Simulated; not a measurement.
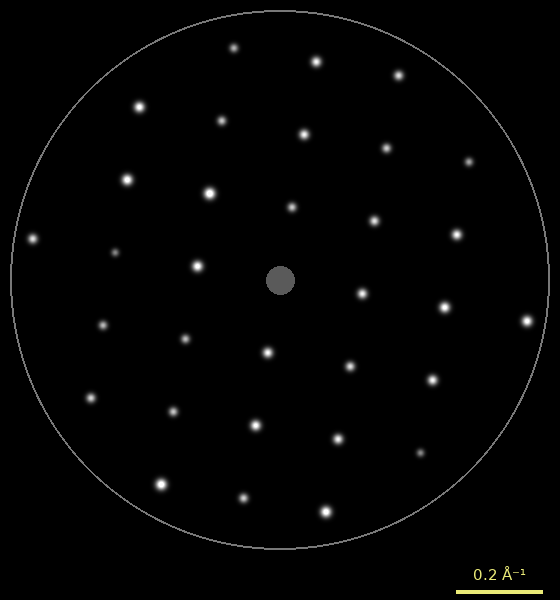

Simulated LEED pattern at 90 eV and normal incidence, from the upper face of a slab model. Spot positions follow from the surface net; brightness is a rough single-scattering estimate from the outer layers, good only for telling present from absent.

> Find the real-space surface cell from the pattern.

The spots form a rectangular reciprocal net with shortest vectors 0.173 and 0.196 Å⁻¹ at 90.0°. The primitive real-space mesh has edges 5.09 and 5.77 Å at 90.0° (or its supplement) and area 29.4 Å².

The slab has composition GeO2 (27 atoms a cell, 11.7 Å thick). Structure: the geometry relaxed in a fixed cell with the program, DFT PBE, scalar-relativistic, plane waves, PAW.

The PBE relaxation behind this (27 atoms in its input) took 16 min of wall time on 4 threads of Intel Xeon Platinum 8375C (Ice Lake), with a peak memory of 3.1 GiB. The host was shared, so the time is rough. The program was a development build.
